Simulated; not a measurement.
System: W (slab).

```
CELL_PARAMETERS angstrom
5.51409 0.00000 0.00000
-1.83803 5.19873 0.00000
0.00000 0.00000 20.50223
ATOMIC_POSITIONS crystal
W 0.25000 0.25000 0.39020
W 0.25000 0.75000 0.39020
W 0.75000 0.25000 0.39020
W 0.75000 0.75000 0.39020
W 0.50000 0.50000 0.49652
W 0.50000 0.00000 0.49652
W 0.00000 0.50000 0.49652
W 0.00000 0.00000 0.49652
W 0.75000 0.75000 0.60286
W 0.75000 0.25000 0.60286
W 0.25000 0.75000 0.60286
W 0.25000 0.25000 0.60286
```

Theory: DFT PBE, scalar-relativistic, plane waves, PAW.

Q: Predict the valence pseudo-density and electron localisation function between the atoms.

A: W–W (2.76 Å): ρ at the midpoint is about 0.42 e/Å³; the ELF is about 0.40 at the midpoint.

Q: Metal or insulator at this level of theory?

A: It has no gap at the Fermi level at this level of theory.

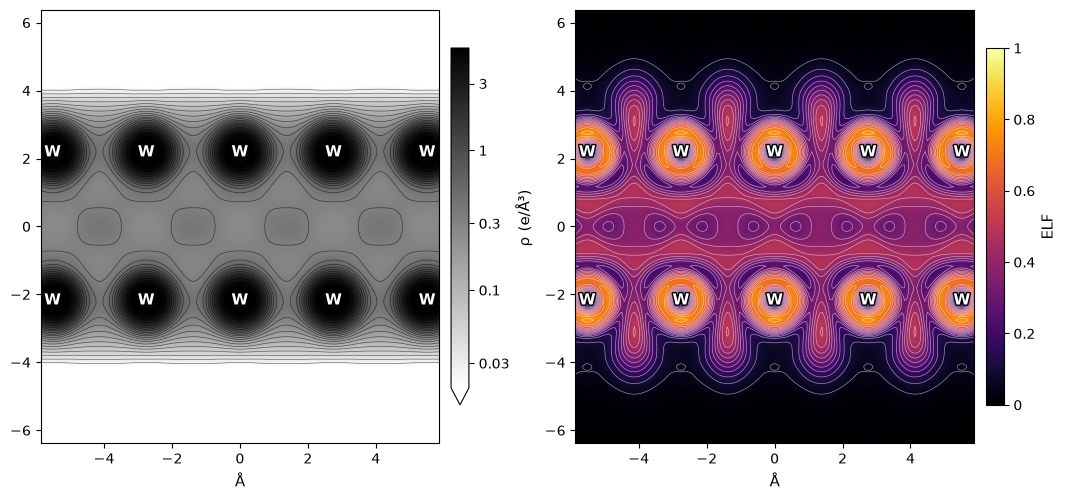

Computed valence pseudo-density and electron localisation function on the (010) plane of the calculation cell, a cut from vacuum to vacuum, in this order. 

The density is the valence pseudo-density of a PAW calculation; it isn't the true density close to the nuclei.

Cost: a run of the PBE relaxation behind this (12 atoms in its input) needed 49 s on 4 threads of Arm Neoverse V1, with a peak memory of 1.5 GiB. Command: `dft run input.yaml --threads 4 --pin off --max-ram 10240MiB --backend cpu --events-out ev --progress --plain --runs-dir out`. The host was shared with other jobs. The program was a development build.
